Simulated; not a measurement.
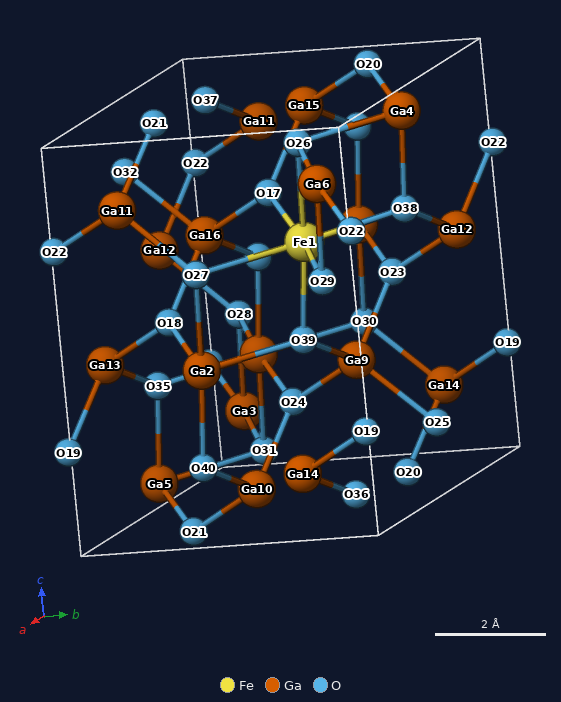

**Figure 1.** The structure as given in the input (ball-and-stick view of the cell of the calculation, seen slightly off an axis; atoms are numbered from 1 in the order of the input).

**Geometry relaxation, with input and output: Ga15FeO24 (part 1 of 3)**

- system: Ga15FeO24 (defect cell, 40 atoms in the cell)
- method: DFT PBEsol, scalar-relativistic, plane waves, PAW, spin-polarised

The structure derives from a Materials Project entry. It belongs to a series of runs on one base structure; here: Fe on a Ga site (i), charge +0, atoms relaxed at the host's cell, started again with a moment of 1 μB. Figures and captions count atoms from 1; the log counts them from 0 in places.

What the program printed:
```
Engine: dft, x86_64-unknown-linux-gnu
Pseudopotentials: kind: paw
Pseudopotential: Fe, paw, valence charge 16, recommended cutoff 420 eV (normal), Fe.paw
Pseudopotential: Ga, paw, valence charge 13, recommended cutoff 420 eV (normal), Ga.paw
Pseudopotential: O, paw, valence charge 6, recommended cutoff 420 eV (normal), O.paw
Functional definition: PBEsol
  exchange = pbesol_x
  correlation = pbesol_c
Crystal: 40 atoms, lattice volume = 422.394 Å³
Basis set: ecut = 420 eV, 8239 PW (Γ), exchange–correlation on 108×108×120 points (8 copies of the dense FFT grid, shifted against one another)
Bands: 218, of which v1, the nominal top of the filled ones, is band 178 counted from 1 (177 counted from 0)
Symmetry: 1 space group operations
Space group: P1 (ITA 1), of the structure as read, at distance tolerance 7.5e-5 Å
Magnetic group: BNS 1.1 (UNI 1), of the structure as read, at distance tolerance 7.5e-5 Å
k-points: 4 of 8 (time reversal used)
Non-local potential: Fe, projectors of the file, l = 0: 3, l = 1: 2, l = 2: 3, l = 3: 1
Non-local potential: Ga, projectors of the file, l = 0: 2, l = 1: 2, l = 2: 3, l = 3: 1
Non-local potential: O, projectors of the file, l = 0: 2, l = 1: 2, l = 2: 1
PAW form: soft (Blöchl's): semilocal exchange-correlation on the pseudo side does not see the compensation charge
PAW frozen core: Fe, regenerated for the run's functional, and the local potential with it (the file was generated under x = pbe(κ = 0.804, μ = 0.2195149727645171), c = pbe(β = 0.06672455060314922))
PAW frozen core: Ga, regenerated for the run's functional, and the local potential with it (the file was generated under x = pbe(κ = 0.804, μ = 0.2195149727645171), c = pbe(β = 0.06672455060314922))
PAW frozen core: O, regenerated for the run's functional, and the local potential with it (the file was generated under x = pbe(κ = 0.804, μ = 0.2195149727645171), c = pbe(β = 0.06672455060314922))
PAW one-centre angular grid: Fe, 590 points (default); XC on 64 Gauss nodes
PAW one-centre angular grid: Ga, 590 points (default); XC on 64 Gauss nodes
PAW one-centre angular grid: O, 110 points (default); XC on 64 Gauss nodes
Initial density: superposition of atomic densities (chi_scale 0.1, normalization cell, long waves kept (reshape's long-wave potential 0.07 eV rms))
Starting moments: Σ|m| = 1 μB on 1 of 40 sites
Initial wavefunctions: pseudopotential atomic-orbital guess
Functional: x = pbesol(κ = 0.804, μ = 0.12345679012345678), c = pbesol(β = 0.046)
SCF iter   1: F=—  HF=-74076.952987 eV  |F-HF|=—  |Δ(HF+E_count)|=         —  Δρ=5.65e-2 (↑5.65e-2 ↓5.59e-2)  dr2=2.79e1  dr2_m=3.01e-1  M=1.000 μB ∫|m|=1.218 μB  β_m=0.30  ethr=3.10e-3  ⟨swp⟩=6.0  Hψ=6065  notcnv=0
Mixer restart at iter 1: flushing history
preconditioner: auto → Resta (q_TF=auto, 2.650 Å⁻¹)  ε∞=4.5  [insulator: Δε(μ)=0.043 eV  Ē_g=17.972 eV  σ=0.010 eV  W_gap=1.00  n_scr=130 (ndim 8)  ℏωp=33.7 eV  f_vac=0.000  D(μ)=0.33/eV (n_scr^D=0)  ε∞_Penn≈4.5]
spin=Collinear: Resta preconditioning applied to the charge; magnetization (m = ρ↑ − ρ↓) channel mixes plain (no charge-response kernel on spin).
SCF iter   2: F=—  HF=-74073.380852 eV  |F-HF|=—  |Δ(HF+E_count)|=    3.57e0  Δρ=3.62e-2 (↑3.56e-2 ↓3.62e-2)  dr2=9.96e0  dr2_m=1.75e-1  M=1.000 μB ∫|m|=1.182 μB  β_m=0.49  ethr=3.10e-3  ⟨swp⟩=3.0  Hψ=3489  notcnv=0  defer=280
SCF iter   3: F=—  HF=-74070.667493 eV  |F-HF|=—  |Δ(HF+E_count)|=         —  Δρ=1.38e-2 (↑1.38e-2 ↓1.34e-2)  dr2=2.18e0  dr2_m=1.20e-2  M=1.000 μB ∫|m|=1.213 μB  β_m=0.49  ethr=2.81e-3  ⟨swp⟩=4.0  Hψ=3344  notcnv=0  defer=288
Mixer restart at iter 3: flushing history
SCF iter   4: F=—  HF=-74070.402166 eV  |F-HF|=—  |Δ(HF+E_count)|=   2.65e-1  Δρ=8.24e-3 (↑8.24e-3 ↓8.00e-3)  dr2=6.48e-1  dr2_m=6.11e-3  M=1.000 μB ∫|m|=1.192 μB  β_m=0.51  ethr=6.15e-4  ⟨swp⟩=3.5  Hψ=3357  notcnv=0  defer=288
SCF iter   5: F=—  HF=-74070.299850 eV  |F-HF|=—  |Δ(HF+E_count)|=   1.02e-1  Δρ=3.98e-3 (↑3.98e-3 ↓3.87e-3)  dr2=2.10e-1  dr2_m=2.37e-3  M=1.000 μB ∫|m|=1.211 μB  β_m=0.59  ethr=1.82e-4  ⟨swp⟩=3.0  Hψ=3484  notcnv=0  defer=288
SCF iter   6: F=—  HF=-74072.526275 eV  |F-HF|=—  |Δ(HF+E_count)|=         —  Δρ=6.32e-2 (↑6.26e-2 ↓6.32e-2)  dr2=7.43e-1  dr2_m=1.43e1  M=5.000 μB ∫|m|=5.003 μB  β_m=1.00  ethr=5.91e-5  ⟨swp⟩=3.0  Hψ=3319  notcnv=0  defer=288
Mixer restart at iter 6: flushing history
SCF iter   7: F=—  HF=-74070.873534 eV  |F-HF|=—  |Δ(HF+E_count)|=    1.65e0  Δρ=1.16e-2 (↑4.94e-3 ↓1.16e-2)  dr2=6.28e-1  dr2_m=2.15e-1  M=5.000 μB ∫|m|=5.037 μB  β_m=0.59  ethr=1.41e-5  ⟨swp⟩=4.5  Hψ=4324  notcnv=0  defer=272
SCF iter   8: F=—  HF=-74070.896056 eV  |F-HF|=—  |Δ(HF+E_count)|=   2.25e-2  Δρ=5.39e-3 (↑5.39e-3 ↓2.71e-3)  dr2=7.15e-2  dr2_m=4.39e-2  M=5.000 μB ∫|m|=5.035 μB  β_m=0.65  ethr=1.41e-5  ⟨swp⟩=3.9  Hψ=3543  notcnv=0  defer=272
SCF iter   9: F=—  HF=-74070.858640 eV  |F-HF|=—  |Δ(HF+E_count)|=         —  Δρ=2.45e-3 (↑9.03e-4 ↓2.45e-3)  dr2=4.27e-2  dr2_m=7.10e-3  M=5.000 μB ∫|m|=5.038 μB  β_m=0.65  ethr=1.41e-5  ⟨swp⟩=3.1  Hψ=3417  notcnv=0  defer=272
Mixer restart at iter 9: flushing history
SCF iter  10: F=—  HF=-74070.855565 eV  |F-HF|=—  |Δ(HF+E_count)|=   3.08e-3  Δρ=1.43e-3 (↑1.43e-3 ↓7.88e-4)  dr2=8.80e-3  dr2_m=7.15e-4  M=5.000 μB ∫|m|=5.037 μB  β_m=0.60  ethr=1.20e-5  ⟨swp⟩=2.5  Hψ=3240  notcnv=0  defer=272
SCF iter  11: F=—  HF=-74070.854198 eV  |F-HF|=—  |Δ(HF+E_count)|=   1.37e-3  Δρ=3.08e-4 (↑2.37e-4 ↓3.08e-4)  dr2=1.23e-3  dr2_m=1.30e-4  M=5.000 μB ∫|m|=5.038 μB  β_m=0.64  ethr=2.48e-6  ⟨swp⟩=2.5  Hψ=3371  notcnv=0  defer=272
SCF iter  12: F=—  HF=-74070.854152 eV  |F-HF|=—  |Δ(HF+E_count)|=   4.65e-5  Δρ=1.87e-4 (↑1.42e-4 ↓1.87e-4)  dr2=2.14e-4  dr2_m=1.89e-5  M=5.000 μB ∫|m|=5.039 μB  β_m=0.81  ethr=3.46e-7  ⟨swp⟩=2.0  Hψ=3185  notcnv=0  defer=272
SCF iter  13: F=—  HF=-74070.854254 eV  |F-HF|=—  |Δ(HF+E_count)|=   1.02e-4  Δρ=9.64e-5 (↑8.57e-5 ↓9.64e-5)  dr2=7.87e-5  dr2_m=2.75e-6  M=5.000 μB ∫|m|=5.039 μB  β_m=0.75  ethr=6.02e-8  ⟨swp⟩=2.0  Hψ=3185  notcnv=0  defer=272
SCF iter  14: F=—  HF=-74070.854257 eV  |F-HF|=—  |Δ(HF+E_count)|=   2.71e-6  Δρ=2.42e-5 (↑1.64e-5 ↓2.42e-5)  dr2=5.47e-6  dr2_m=4.35e-7  M=5.000 μB ∫|m|=5.039 μB  β_m=0.71  ethr=2.22e-8  ⟨swp⟩=2.0  Hψ=3178  notcnv=0  defer=272
SCF iter  15: F=-74070.854254 eV  HF=-74070.854257 eV  |F-HF|=3.25e-6  |Δ(HF+E_count)|=   1.60e-7  Δρ=2.40e-5 (↑6.38e-6 ↓2.40e-5)  dr2=4.05e-6  dr2_m=4.00e-7  M=5.000 μB ∫|m|=5.039 μB  ethr=1.54e-9  ⟨swp⟩=13.2  Hψ=14785  notcnv=0
SCF 1 converged in 15 iterations: F = -74070.854254 eV  dr2 = 4.05e-6
  greatest PAW one-centre occupation: 1.003 electrons in one spin orbital (limit 2), on the Fe atom at site 0 (counted from 0), in its partial waves of l = 1
relax step   1: F+E_penalty+E_count = -74070.85425356 eV  Δ(F+E_penalty+E_count) = +0.000e0 eV  max|allowed force component| = 1.716e-2 eV/Å  Δτ_max = 0.0000 Å  (15 SCF iters, dr2 threshold 1.56e-5 eV, accepted)
Initial density: handed on by an earlier stage of this run
Starting moments: Σ|m| = 1 μB on 1 of 40 sites; this step starts from the density that it was given
Initial wavefunctions: those handed on with the density
iter 1 solved again at ethr=1.84e-10 eV; its pass at ethr=3.10e-3 eV (dr2=6.54e-7 eV) is discarded
SCF iter   1: F=—  HF=-74070.854256 eV  |F-HF|=—  |Δ(HF+E_count)|=         —  Δρ=7.88e-6 (↑6.07e-6 ↓7.88e-6)  dr2=6.55e-7  dr2_m=2.30e-8  M=5.000 μB ∫|m|=5.039 μB  β_m=0.65  ethr=1.84e-10  ⟨swp⟩=1.0  Hψ=4080  notcnv=0
preconditioner: auto → Resta (q_TF=auto, 2.650 Å⁻¹)  ε∞=4.9  [insulator: Δε(μ)=0.998 eV  Ē_g=17.029 eV  σ=0.010 eV  W_gap=1.00  n_scr=130 (ndim 8)  ℏωp=33.7 eV  f_vac=0.011  D(μ)=0.00/eV (n_scr^D=0)  ε∞_Penn≈4.9]
spin=Collinear: Resta preconditioning applied to the charge; magnetization (m = ρ↑ − ρ↓) channel mixes plain (no charge-response kernel on spin).
SCF iter   2: F=—  HF=-74070.854256 eV  |F-HF|=—  |Δ(HF+E_count)|=   2.54e-7  Δρ=4.50e-6 (↑2.99e-6 ↓4.50e-6)  dr2=2.12e-7  dr2_m=2.38e-8  M=5.000 μB ∫|m|=5.039 μB  β_m=0.60  ethr=1.84e-10  ⟨swp⟩=2.0  Hψ=3164  notcnv=0
SCF iter   3: F=—  HF=-74070.854256 eV  |F-HF|=—  |Δ(HF+E_count)|=   3.81e-8  Δρ=3.12e-6 (↑1.75e-6 ↓3.12e-6)  dr2=1.06e-7  dr2_m=9.95e-9  M=5.000 μB ∫|m|=5.039 μB  β_m=0.80  ethr=5.98e-11  ⟨swp⟩=2.0  Hψ=2181  notcnv=0
SCF iter   4: F=—  HF=-74070.854256 eV  |F-HF|=—  |Δ(HF+E_count)|=   8.34e-9  Δρ=8.92e-7 (↑8.92e-7 ↓7.21e-7)  dr2=6.99e-9  dr2_m=1.32e-10  M=5.000 μB ∫|m|=5.039 μB  β_m=0.83  ethr=2.99e-11  ⟨swp⟩=2.0  Hψ=3160  notcnv=0
SCF iter   5: F=-74070.854256 eV  HF=-74070.854256 eV  |F-HF|=2.53e-8  |Δ(HF+E_count)|=   1.06e-8  Δρ=2.08e-6 (↑5.66e-7 ↓2.08e-6)  dr2=2.76e-8  dr2_m=2.74e-9  M=5.000 μB ∫|m|=5.039 μB  ethr=1.97e-12  ⟨swp⟩=4.4  Hψ=9376  notcnv=0
SCF 2 converged in 5 iterations: F = -74070.854256 eV  dr2 = 2.76e-8
relax step   2: F+E_penalty+E_count = -74070.85425639 eV  Δ(F+E_penalty+E_count) = -2.838e-6 eV  max|allowed force component| = 1.736e-2 eV/Å  Δτ_max = 0.0000 Å  (5 SCF iters, accepted)
```

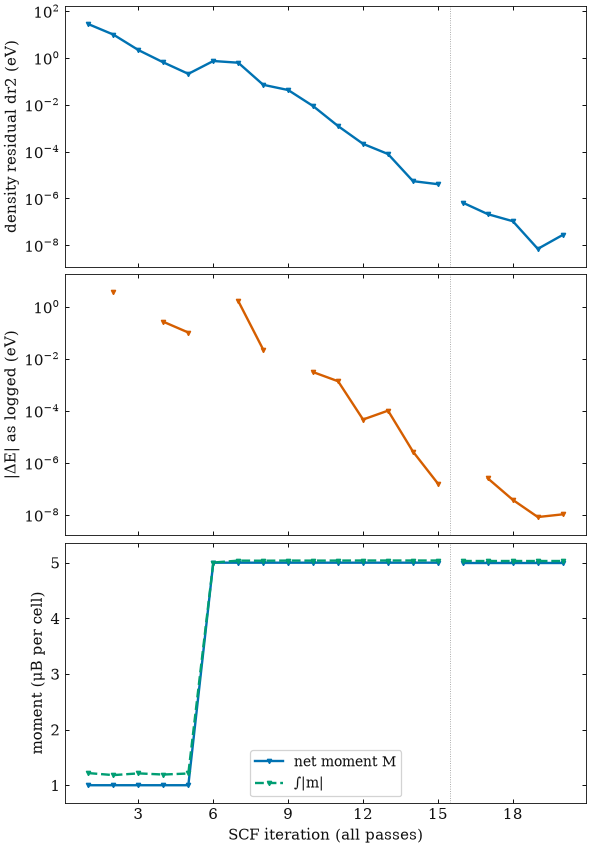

**Figure 2.** Convergence of the self-consistent field: density residual dr2, size of the energy change and magnetic moment against the SCF iteration. The dotted lines part the SCF passes of the relaxation: geometry steps, rejected trials and re-solves on a re-selected basis. The passes take 15 and 5 iterations. The net moment goes from 1.0 to 5.0 μB per cell.

```
SCF converged after 5 iterations
Magnetization: 5.0000 μB (180.0000 up, 175.0000 down)
Absolute magnetization: 5.0396 μB (∫|ρ↑−ρ↓|, with the PAW one-centre terms)
Spin contamination: 0.0046 ħ² per cell (⟨S²⟩ above its minimum at these occupations)
Per-site moments (μB) at R_I (Å): [(3.7330308877983747, 0.8012688109092214), (0.0021775133250135663, 0.8008982672351986), (0.00040781056884310433, 0.7999638384326168), (0.002167256975304111, 0.8010205079915098), (-2.451863129140502e-5, 0.8008842435043971), (0.0008659752186301989, 0.8009208792215365), (0.000502662494460413, 0.8037549479892502), (0.00036512373900849017, 0.7995905230392579), (0.003275613705473303, 0.7580961008819446), (0.0012238974026587037, 0.7586349180136446), (0.0012910639244270701, 0.7587823921338454), (0.0031787316788763915, 0.7578123446436045), (0.0012642778759663353, 0.7592850412912934), (0.0001877189963804899, 0.7570741946184044), (0.00284988822144774, 0.7573928635118281), (0.0028419975251125044, 0.7569423289068742), (0.11655296643406102, 0.7603461801776), (0.0054687562366454966, 0.7602037806164317), (0.0025057288331697502, 0.7597806178807113), (0.0034011174274961573, 0.7604087309703769), (0.000985412320910061, 0.7605000163189566), (0.008071899852900263, 0.7578123446436045), (0.0016438496729253738, 0.7594885363144779), (0.006620422487137881, 0.7580961008819446), (0.0033061488523167004, 0.7697439487803128), (0.06714593494827133, 0.7694117340113992), (0.06699341646656382, 0.7699936714498274), (0.0036270008582637583, 0.7703778824156507), (0.08177171667488989, 0.7704630063709117), (0.004655901173463004, 0.7718922792693962), (0.003887880958414945, 0.7712138933818234), (0.007823171323583018, 0.7702606189688281), (0.007344615666238469, 0.7573928635118281), (0.008468570990882518, 0.7569423289068742), (0.00018396250116494732, 0.7592850412912934), (0.004009329292367185, 0.7570741946184044), (0.004114808698606089, 0.7587823921338454), (0.14520442841151368, 0.7605910459653729), (0.1461185703037984, 0.7601316234512696), (0.0037912983167393, 0.7586349180136446)]
Free energy (F): -74070.854256 eV
Harris-Foulkes:  -74070.854256 eV  (|F-HF|=2.53e-8)
Internal energy: -74070.854256 eV  (E = F + TS)
E sigma→0 (E₀):  -74070.854256 eV
Fermi energy:    9.370845 eV
--- Per-component energies (eV) ---
  E_band       = -781.642162
  E_kinetic    = 6281.083672
  E_local      = -37440.651839  (includes V_loc(G=0)·N_el)
  E_nonlocal   = 7899.128372
  E_hartree    = 16632.592816
  E_xc         = -2865.107036
  E_vxc        = -3236.091685  (∫ρ·V_xc dr)
  E_paw        = -34371.088112  (= ΣΔE_a)
  E_vpaw       = -7550.345765  (= ΣTr[D̂ρ^β])
  E_aug_tail   = 0.058045  (compensation charges beyond the density's cutoff)
  E_ewald      = -30220.840954
  E_core_change = 13.970779  (= ΣΔE_core)
  E_smearing   = -0.000000  (= −TS)
  E_closure    = -0.000000  (closes the sum)
  Σ components = -74070.854256   (vs F -74070.854256, Δ=0.00e0)
--- Forces (eV/Å), atoms counted from 1 ---
  atom   1  Fe    -0.00154950     0.00893721     0.01736125
  atom   2  Ga     0.00210711     0.00070426    -0.00336254
  atom   3  Ga     0.00511822     0.00191074    -0.01389281
  atom   4  Ga     0.00621735    -0.01254905    -0.01041282
  atom   5  Ga     0.00991945     0.00129121    -0.00554885
  atom   6  Ga     0.01050617    -0.00328997     0.00743666
  atom   7  Ga    -0.00325256    -0.00024714     0.01118013
  atom   8  Ga    -0.00497563     0.00014266    -0.00018195
  atom   9  Ga     0.00082393     0.00492482    -0.00335316
  atom  10  Ga     0.00091351     0.00708426     0.01095543
  atom  11  Ga     0.00386011    -0.00887477     0.01429987
  atom  12  Ga     0.00105851    -0.00199012     0.00327366
  atom  13  Ga    -0.00154874    -0.00807667     0.00195002
  atom  14  Ga    -0.00196039     0.00539057    -0.00318722
  atom  15  Ga    -0.01310774     0.00969507    -0.00904946
  atom  16  Ga    -0.01383124    -0.01065200    -0.00536967
  atom  17  O      0.00850146     0.00134756    -0.00253781
  atom  18  O      0.00290961     0.00819563     0.00147094
  atom  19  O     -0.00082230    -0.00212186     0.00391496
  atom  20  O      0.00233301    -0.00216296     0.00370280
  atom  21  O     -0.00320412    -0.00222567    -0.00181739
  atom  22  O     -0.00680830     0.00578601    -0.00219794
  atom  23  O      0.00168246     0.00253352    -0.00208775
  atom  24  O     -0.00062456    -0.00592184    -0.00153543
  atom  25  O     -0.00509554    -0.00092923     0.00925061
  atom  26  O     -0.00137588     0.00166613    -0.00488347
  atom  27  O     -0.00072734    -0.00311344    -0.01150031
  atom  28  O     -0.00178749     0.00268601     0.00485864
  atom  29  O      0.00048428     0.00343651    -0.00954480
  atom  30  O      0.00174190    -0.00483647    -0.00397725
  atom  31  O      0.00043180    -0.00083666     0.00791972
  atom  32  O     -0.00398577     0.00437462     0.00542040
  atom  33  O      0.00736384    -0.00179490    -0.00728262
  atom  34  O      0.00513670     0.00207699    -0.00086580
  atom  35  O     -0.00681116    -0.00028979     0.00688186
  atom  36  O     -0.00422848     0.00016833     0.00681083
  atom  37  O     -0.00605537     0.00020231     0.00741719
  atom  38  O      0.00357067    -0.00520130    -0.00993009
  atom  39  O      0.00797922     0.00614072    -0.00998738
  atom  40  O     -0.00089831    -0.00358132    -0.00160917
  max |Σ_I F_I| component: 1.07e-5 eV/Å
--- Band table (eV; the first three rows and the last of 8) ---
```

The PBEsol relaxation behind this (40 atoms in its input) took 3.5 min on 4 threads of Intel Xeon at 2.5 GHz (Skylake/Cascade Lake), with a peak memory of 2.3 GiB. Command: `dft run input.yaml --threads 4 --pin off --max-ram 10240MiB --backend cpu --events-out ev --progress --plain --runs-dir out`. The machine was shared with other jobs. The program was a development build.
